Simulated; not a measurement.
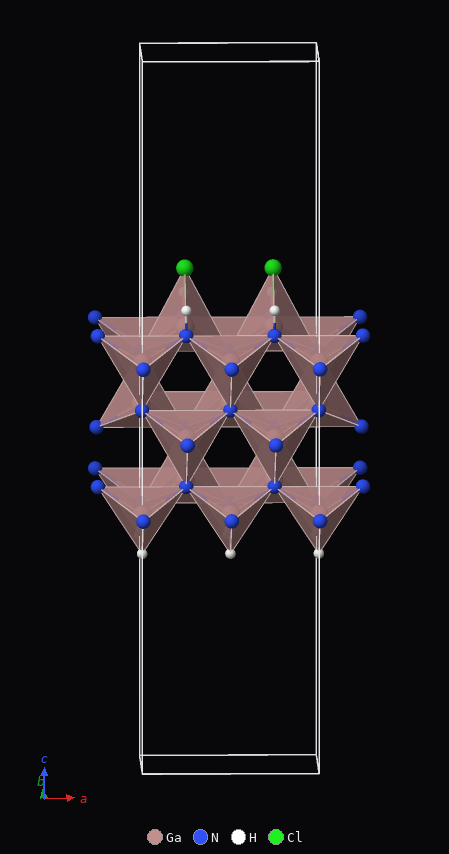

Polyhedral representation of a periodic structure, projected from the side at a slight tilt. One simulation cell is framed, with atoms on its boundary repeated. A few atoms beyond the faces are included.

Ga6H3N6Cl, a = 6.39 Å, b = 5.21 Å, c = 25.98 Å, α = 90.00°, β = 90.00°, γ = 90.00°.

The calculation used DFT PBE+D3(BJ), scalar-relativistic, plane waves, PAW, with 420 eV cutoff, the zone sampled with 3×3×1 points, Gaussian smearing of 0.05 eV, no spin polarisation.

Question: What does the calculation say: metal or gapped?

Answer: A semiconductor at this level, with a gap of 2.08 eV on the k-mesh (the true edges may lie between mesh points, so the gap can be somewhat smaller).

It goes back to a structure based on an entry of the Crystallography Open Database, from which, or from its relaxed cell, a slab was cut. The atoms were relaxed in a fixed cell with the program, DFT PBE+D3(BJ), scalar-relativistic, plane waves, PAW, but for twelve held in place.

Some atoms or directions were held in place while the rest relaxed, and force components of up to 0.9 eV/Å remain.

Timing: a run of the PBE+D3(BJ) relaxation behind this (32 atoms in its input) took 33 s on 4 threads of AMD EPYC 9R45 (Zen 5), with a peak memory of 2.4 GiB. Command: `dft run input.yaml --threads 4 --pin off --max-ram 10240MiB --backend cpu --events-out ev --progress --plain --runs-dir out`. The host was shared, so the time is rough. The program was a development build.
